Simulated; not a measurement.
**MgO$_{2}$: 5 runs along one coordinate**

System: MgO$_{2}$ (R-3m, 3 atoms in the cell).
Method: DFT PBEsol, scalar-relativistic, plane waves, PAW, no spin polarisation.

The 5 runs differ only in the geometry, by a strain of the cell at fixed fractional positions. Against run 3, the strain is εzz = η. The structure derives from a Materials Project entry.

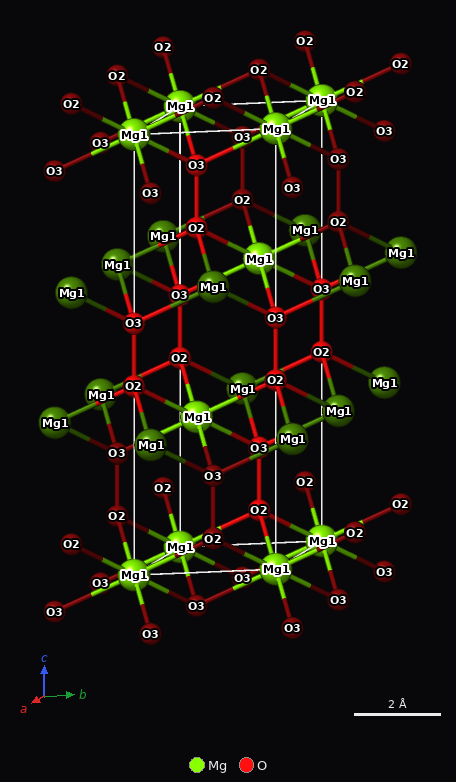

Figure 1. The structure of run 3 (ball-and-stick view of the cell 3 times as large as that of the calculation, set on its symmetry axes, seen slightly off an axis; neighbours outside the cell are drawn fainter; atoms are numbered from 1 in the order of the input). An atom can appear more than once, as a periodic image.

## Input of run 3
```yaml
crystal:
  lattice:
    - [1.6849990668, 0.9728346648, 3.4939788749]
    - [-1.6849990668, 0.9728346648, 3.4939788749]
    - [0.0, -1.9456693296, 3.4939788749]
  atoms:
    - { symbol: Mg, position: [0.0, 0.0, 0.0] }
    - { symbol: O, position: [0.428786, 0.428786, 0.428786] }
    - { symbol: O, position: [0.571214, 0.571214, 0.571214] }
basis:
  ecutwfc: 420
kpoints:
  mp_grid: { grid: [12, 12, 12] }
hamiltonian:
  xc: pbesol
scf:
  occupations: { method: gaussian, width: 0.05 }
output:
  forces: true
  stress: true
  eigenvalues: true
```

Command:
```bash
dft run input.yaml --threads 1 --pin off --max-ram 2560MiB --backend cpu --events-out ev --progress --plain --runs-dir out
```

Lattice vectors (Å) and fractional positions of run 3:
```
   1.684999    0.972835    3.493979
  -1.684999    0.972835    3.493979
   0.000000   -1.945669    3.493979
Mg  0.000000  0.000000  0.000000
O   0.428786  0.428786  0.428786
O   0.571214  0.571214  0.571214
```

Run 2 differs from it as follows:
```diff
-    - [1.6849990668, 0.9728346648, 3.4939788749]
-    - [-1.6849990668, 0.9728346648, 3.4939788749]
-    - [0.0, -1.9456693296, 3.4939788749]
+    - [1.6849990668, 0.9728346648, 3.406629403]
+    - [-1.6849990668, 0.9728346648, 3.406629403]
+    - [0.0, -1.9456693296, 3.406629403]
```

## Results, with one run withheld

| run | strain parameter η (%) | free energy per atom, from the lowest run given (meV) | pressure (GPa) | gap on the mesh (eV) |
| --- | --- | --- | --- | --- |
| 1 | −5.0000 | 14.68 | −3.82 | 2.68 |
| 2 | −2.5000 | ? | ? | ? |
| 3 | 0.0000 | 0.00 | −12.09 | 2.31 |
| 4 | 2.5000 | 22.30 | −15.11 | 1.86 |
| 5 | 5.0000 | 60.11 | −17.54 | 1.45 |

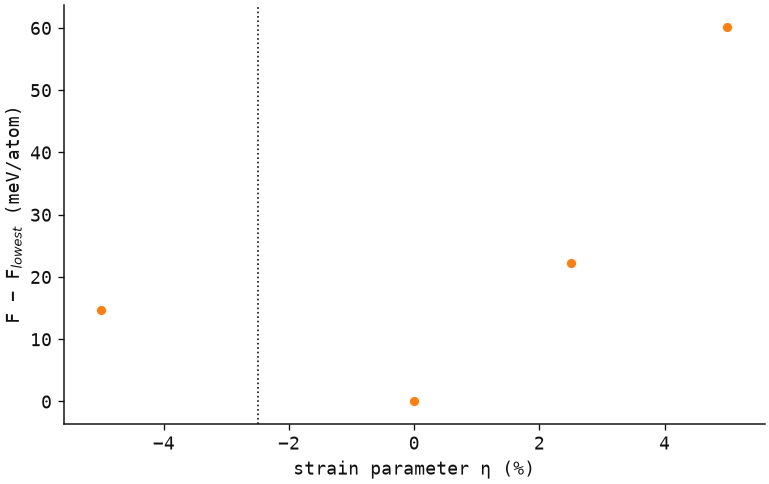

Figure 2. Free energy per atom of the runs given; the dotted line marks run 2.

Estimate the energy of run 2 from the others.

A quadratic polynomial in the coordinate, fitted to the 4 runs given, misses them by at most 0.93 meV per atom. With x = η − 0.6250, it reads F = 4.139 + 6.4301 x + 1.4726 x² (meV per atom). At run 2 it gives −1.57 meV per atom, and the run itself gives −3.75. The fit has its minimum at η = −1.5582 %. The gap on the mesh goes, without turning, from 2.68 eV in run 1 to 1.45 eV in run 5; run 2 has 2.66 eV. These are gaps of this functional on this mesh, which can miss the band edges; they aren't the measured gap.

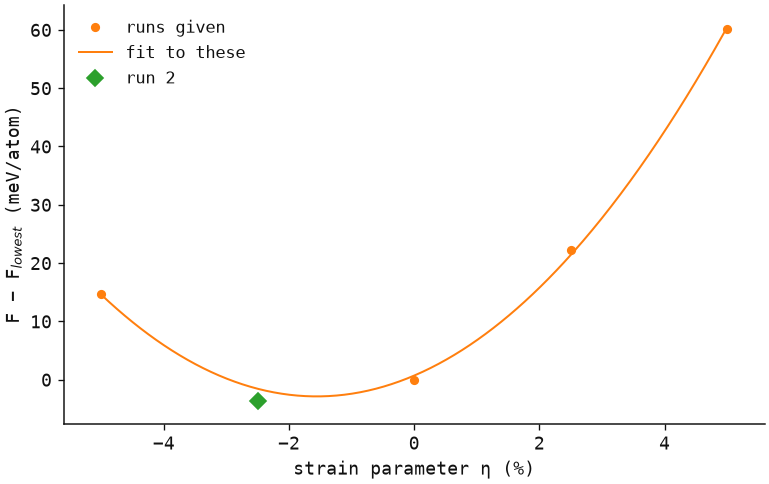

Figure 3. The fit and the withheld run.

## Output, shortened to warnings, some set-up lines, iterations and results (run 2)
```
Basis set: ecut = 420 eV, 659 PW (Γ), exchange–correlation on 54×54×54 points (8 copies of the dense FFT grid, shifted against one another)
Symmetry: 12 space group operations
k-points: 189 of 1728
Initial density: superposition of atomic densities (neutral atoms: chi_scale 0, normalization atom), corrected by the library's trained network
[...]
SCF iter   1: F=—  HF=-3033.478290 eV  |F-HF|=—  |Δ(HF+E_count)|=         —  Δρ=1.31e-2  dr2=5.17e-2  ethr=1.77e-3  ⟨swp⟩=5.3  Hψ=14924  notcnv=0
SCF iter   2: F=—  HF=-3033.465158 eV  |F-HF|=—  |Δ(HF+E_count)|=   1.31e-2  Δρ=5.32e-3  dr2=5.95e-3  ethr=2.35e-4  ⟨swp⟩=2.0  Hψ=6143  notcnv=0
SCF iter   3: F=—  HF=-3033.463377 eV  |F-HF|=—  |Δ(HF+E_count)|=   1.78e-3  Δρ=1.12e-3  dr2=1.41e-4  ethr=2.71e-5  ⟨swp⟩=2.0  Hψ=4558  notcnv=0
SCF iter   4: F=—  HF=-3033.463536 eV  |F-HF|=—  |Δ(HF+E_count)|=   1.59e-4  Δρ=1.65e-4  dr2=3.07e-6  ethr=6.43e-7  ⟨swp⟩=2.0  Hψ=4571  notcnv=0
SCF iter   5: F=—  HF=-3033.463562 eV  |F-HF|=—  |Δ(HF+E_count)|=   2.60e-5  Δρ=1.77e-5  dr2=7.40e-8  ethr=1.40e-8  ⟨swp⟩=2.7  Hψ=4695  notcnv=0
SCF iter   6: F=-3033.463562 eV  HF=-3033.463562 eV  |F-HF|=3.61e-9  |Δ(HF+E_count)|=   1.52e-9  Δρ=5.54e-6  dr2=4.03e-9  ethr=3.36e-10  ⟨swp⟩=2.7  Hψ=10374  notcnv=0
SCF 1 converged in 6 iterations: F = -3033.463562 eV  dr2 = 4.03e-9
SCF converged after 6 iterations
Free energy (F): -3033.463562 eV
Harris-Foulkes:  -3033.463562 eV  (|F-HF|=3.61e-9)
Internal energy: -3033.463562 eV  (E = F + TS)
E sigma→0 (E₀):  -3033.463562 eV
Fermi energy:    7.195426 eV
--- Per-component energies (eV) ---
  E_band       = -370.091811
  E_kinetic    = 423.815227
  E_local      = -2202.894745  (includes V_loc(G=0)·N_el)
  E_nonlocal   = 192.659769
  E_hartree    = 768.527877
  E_xc         = -173.830946
  E_vxc        = -223.411256  (∫ρ·V_xc dr)
  E_paw        = -585.134137  (= ΣΔE_a)
  E_vpaw       = -97.321432  (= ΣTr[D̂ρ^β])
  E_aug_tail   = 0.004708  (compensation charges beyond the density's cutoff)
  E_ewald      = -1456.740752
  E_core_change = 0.129438  (= ΣΔE_core)
  E_smearing   = -0.000000  (= −TS)
  E_closure    = 0.000000  (closes the sum)
  Σ components = -3033.463562   (vs F -3033.463562, Δ=0.00e0)
--- Forces (eV/Å), atoms counted from 1 ---
  atom   1  Mg    -0.00000000     0.00000000     0.00000000
  atom   2  O      0.00000000    -0.00000000    -0.96975804
  atom   3  O     -0.00000000     0.00000000     0.96975804
  max |Σ_I F_I| component: 4.63e-18 eV/Å
--- Stress (GPa, compression-positive) ---
      -14.429532       0.000000       0.000000
        0.000000     -14.429532      -0.000000
       -0.000000      -0.000000       3.747321
  P = ⅓ Tr σ = -8.3706 GPa (-83.706 kbar)
```

Timing: 5 timed runs behind this (PBEsol single point; inputs of 3 atoms) took 4.8 to 5.3 s of wall time each (median 4.9 s), on one thread of Intel Xeon Platinum 8259CL (Skylake/Cascade Lake). The hosts were shared, so the times are rough. The program was a development build.
